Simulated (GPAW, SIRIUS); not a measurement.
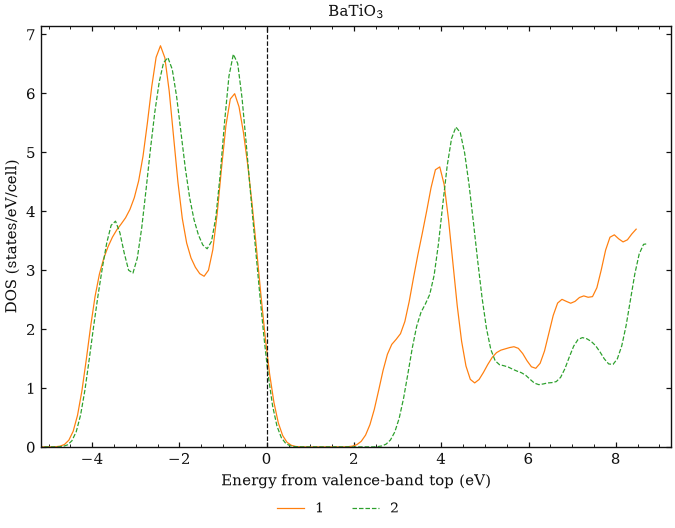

Total densities of states of BaTiO$_{3}$, space group R3m (No. 160), 5 atoms in the primitive cell (a = 5.655 Å, c = 6.955 Å (hexagonal axes)), by two methods on the same cell. The DOS curves are built from the levels of the k mesh with Gaussians 0.55 eV wide, which also blur the band edges; ripples of that width can come from the mesh. Each is counted from its own valence-band top.

Which curve is which? The methods: PBEsol (SIRIUS LAPW), TB-mBJ (GPAW).

Answer. 1 is PBEsol (SIRIUS LAPW); 2 is TB-mBJ (GPAW). PBEsol (SIRIUS LAPW) gives a gap of 2.45 eV and TB-mBJ (GPAW) gives a gap of 3.15 eV.

Settings. PBEsol (SIRIUS LAPW): all-electron FP-LAPW, no spin polarisation, no spin-orbit coupling, 7×7×7 k mesh, Fermi-Dirac smearing of 0.05 eV (SIRIUS). TB-mBJ (GPAW): GPAW PAW data sets for LDA (gpaw-data 1.2.1), no spin polarisation, no spin-orbit coupling, 6×6×6 k mesh, 800 eV cutoff, Fermi-Dirac smearing of 0.05 eV (GPAW).

Gaps are the smallest over all k points computed. The two runs differ in program as well. An odd mesh through Γ misses points on the zone boundary, where band edges often lie. LDA, GGA and most meta-GGA functionals understate gaps. TB-mBJ (GPAW): the PAW data sets were made with another functional. TB-mBJ (GPAW): this is a model potential built to give gaps, with no total energy.

Wall time with 5 atoms in the input: TB-mBJ single point in GPAW, 7.5 min on one thread of Intel Xeon Platinum 8375C (Ice Lake). The hosts were shared with other jobs, which can slow a run.
